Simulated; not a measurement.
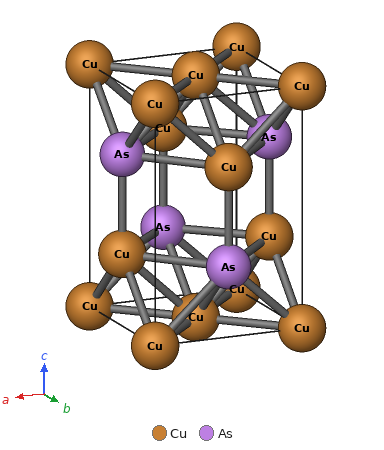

Figure: ball-and-stick view from a general direction. Lines trace the edges of the conventional unit cell.

> Count the atoms and give the formula.

Cu$_{2}$As. The cell holds 4 Cu, 2 As, counting shared atoms by their share.

> Give the crystal system and centring.

Primitive tetragonal.

> Which of the 230 space groups is it?

P4/nmm (No. 129), with Cu on 2a, Cu on 2c and As on 2c.

> How do the bonded atoms link up through the crystal?

The bonds build a three-dimensional framework.

Starting structure: a structure based on an entry of the Crystallography Open Database. Earlier steps of the study may have refined or changed the cell and positions. The program was used for an electronic-structure calculation on it.

Cost: a run of the PBEsol single point behind this (6 atoms in its input) took 13 s (wall time) on one thread of Intel Xeon Platinum 8488C (Sapphire Rapids), with a peak memory of 0.54 GiB. The host was shared with other jobs. The program was a development build.
